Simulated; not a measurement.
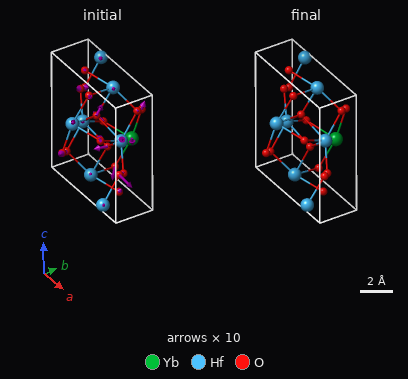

The structure of a defect cell of composition YbHf7O16 before (left) and after (right) a relaxation, at one scale. The purple arrows give the displacements, magnified 10 times.

The picture is a ball-and-stick view of the cell of the calculation, seen slightly off an axis.

These are results of an electronic-structure code, DFT PBE+U, scalar-relativistic, plane waves, PAW, not measurements. Set-up: plane-wave cutoff 420 eV; k-point mesh 2 × 2 × 2; occupations gaussian; smearing width 0.02 eV; mesh shifted by (0.5, 0.5, 0.5); U Yb 6.0 eV; collinear spin; atoms relaxed in a fixed cell; force threshold 0.03 eV/Å; at most 40 steps.

What changed between the two?

Answer. The atom that moves furthest is an O atom (0.12 Å roughly along [2 1 −1]). Largest moves by element: O 0.12 Å, Hf 0.06 Å, Yb 0.05 Å. The lattice vectors keep their values. Among the contacts that change: O–Yb 2.150 → 2.266 Å, O–Yb 2.052 → 2.166 Å, O–Yb 2.171 → 2.284 Å, O–Yb 2.071 → 2.165 Å. Among the angles between lasting bonds that change: Hf–O–Hf 145.6° → 151.0°, Hf–O–Hf 133.0° → 137.9°, Yb–O–Hf 106.4° → 103.1°. Over 4 geometry steps the energy falls by 0.622 eV per cell of the calculation. The largest force component goes from 1.8 to 0.009 eV/Å.

Limits of the set-up: the k-point mesh may be coarse for a cell with partly filled bands; the periodic images lie only 6.8 Å apart, so the values are limited by the cell's size.

Cost: the PBE+U relaxation behind this (24 atoms in its input) took 2.8 min of wall time on 8 threads of Arm Neoverse V1, with a peak memory of 2.2 GiB. The command was `dft run input.yaml --threads 8 --pin off --max-ram 16384MiB --backend cpu --events-out ev --progress --plain --runs-dir out`. The host was shared, so the time is rough. The program was a development build.
